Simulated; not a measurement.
# Cs2O: scans of the energy surface

Computed with an electronic-structure code (DFT LDA, scalar-relativistic, plane waves, PAW, unless a step's input says otherwise).

### 1 Starting point

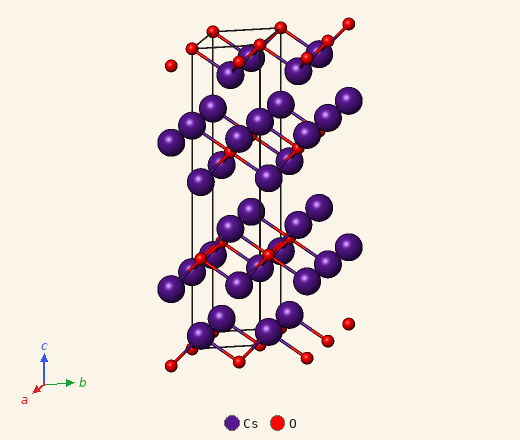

The starting structure, seen slightly off an axis (caesium purple, oxygen red). 2×2×1 cells are drawn. Atoms on the faces are drawn again on the opposite ones. The cell drawn here is the conventional one, which holds 3 of the cells typed in the input.

Structure file:

```cif
data_structure
_symmetry_space_group_name_H-M 'P 1'
_symmetry_Int_Tables_number 1
_cell_length_a 6.7902
_cell_length_b 6.7902
_cell_length_c 6.7902
_cell_angle_alpha 36.528
_cell_angle_beta 36.528
_cell_angle_gamma 36.528
_cell_volume 99.30
loop_
_atom_site_label
_atom_site_type_symbol
_atom_site_fract_x
_atom_site_fract_y
_atom_site_fract_z
_atom_site_occupancy
Cs1 Cs 0.25600 0.25600 0.25600 1
Cs2 Cs 0.74400 0.74400 0.74400 1
O1 O 0.00000 0.00000 0.00000 1
```

The cell is taken as given, not relaxed at this level.

### 2 The reference: the undisturbed cell on the scan's mesh

The input, input.yaml:

```yaml
crystal:
  lattice:
    - [2.1279991083, 1.228600858, 6.33]
    - [-2.1279991083, 1.228600858, 6.33]
    - [0.0, -2.457201716, 6.33]
  atoms:
    - { symbol: Cs, position: [0.256, 0.256, 0.256] }
    - { symbol: Cs, position: [0.744, 0.744, 0.744] }
    - { symbol: O, position: [0.0, 0.0, 0.0] }
basis:
  ecutwfc: 420
kpoints:
  mp_grid: { grid: [9, 9, 9] }
hamiltonian:
  xc: lda
scf:
  occupations: { method: gaussian, width: 0.05 }
output:
  forces: true
  stress: true
  eigenvalues: true
```

Q: Estimate wall time and peak memory on 1 thread of an Arm CPU, shared host.

About 10 s, with a peak of 0.4 GiB.
